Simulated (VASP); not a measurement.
System: ZrS.

```
Zr S
1.0
     3.70109    0.00000    0.00000
    -1.85055    3.20524    0.00000
     0.00000    0.00000    8.80876
Zr S
3 3
Cartesian
  0.0000 2.1368 5.8725
  0.0000 0.0000 0.0000
  1.8506 1.0684 2.9362
  0.0000 0.0000 4.4044
  1.8506 1.0684 7.3406
  0.0000 2.1368 1.4682
```

Space group R-3m.

Level of theory: VASP, Kohn-Sham DFT of a periodic cell, PBEsol, VASP PAW PBE potentials, recommended.

> Predict the valence pseudo-density and electron localisation function between the atoms.

Zr–S (2.59 Å): ρ at the midpoint is about 0.36 e/Å³; the ELF peaks at about 0.85 in the valence shell of S, 0.8 Å from its nucleus, and is about 0.25 at the midpoint: no localised pair shows between them.

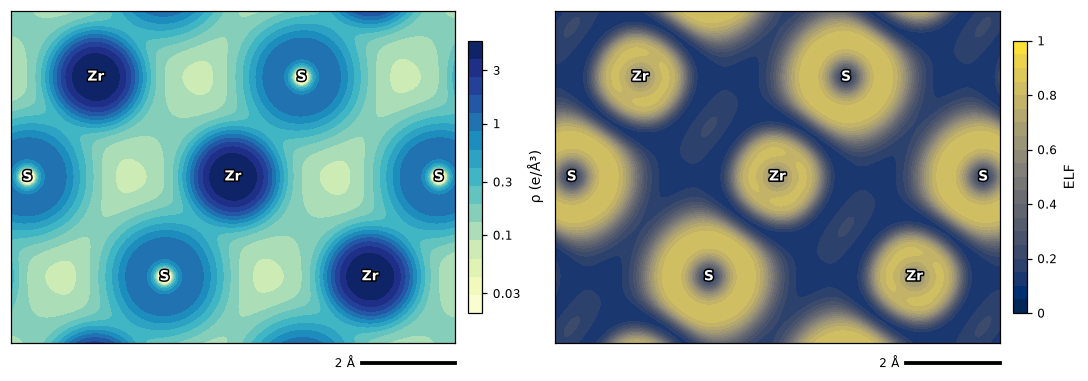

Computed valence pseudo-density and electron localisation function on the (110) plane of the conventional cell, in this order. 

The PBEsol single point behind this (2 atoms in its input) needed 93 s on one MPI rank of Intel Xeon Platinum 8559C (Emerald Rapids). Command: `mpirun -np 1 vasp_std > vasp.out`. The host was shared with other jobs, which can slow a run.
